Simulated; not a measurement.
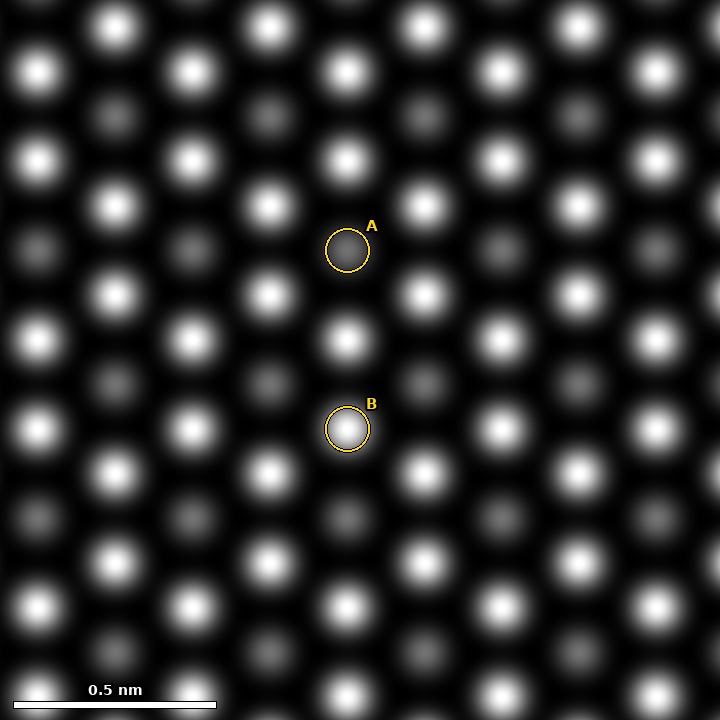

Dark-field STEM-like image of TiTe (P6_3/mmc, No. 194) along [001]. Simulated incoherent Z contrast: every atom adds Z^1.7 spread by a probe of 1.00 Å full width; channelling and multiple scattering are left out. The probe carries 15 % of its weight in a tail 2.5 times as wide. Structure used: the input geometry of an electronic-structure calculation (not necessarily at equilibrium).

```
Ti Te
1.0
     3.83400    0.00000    0.00000
    -1.91700    3.32034    0.00000
     0.00000    0.00000    6.39000
Ti Te
2 2
Direct
  0.00000 0.00000 0.00000
  0.00000 0.00000 0.50000
  0.33333 0.66667 0.25000
  0.66667 0.33333 0.75000
```

Which atoms make up the marked columns?

A: Ti (2 Ti per 6.39 Å along the beam; about 45 % of the brightest peak). B: Te (1 Te per 6.39 Å along the beam; the brightest kind). Brightness is counted from the darkest point of the image.

Timing: the run behind this (4 atoms in its input) took 8.3 s (wall time) on 2 threads (processor not recorded). The program was a development build.
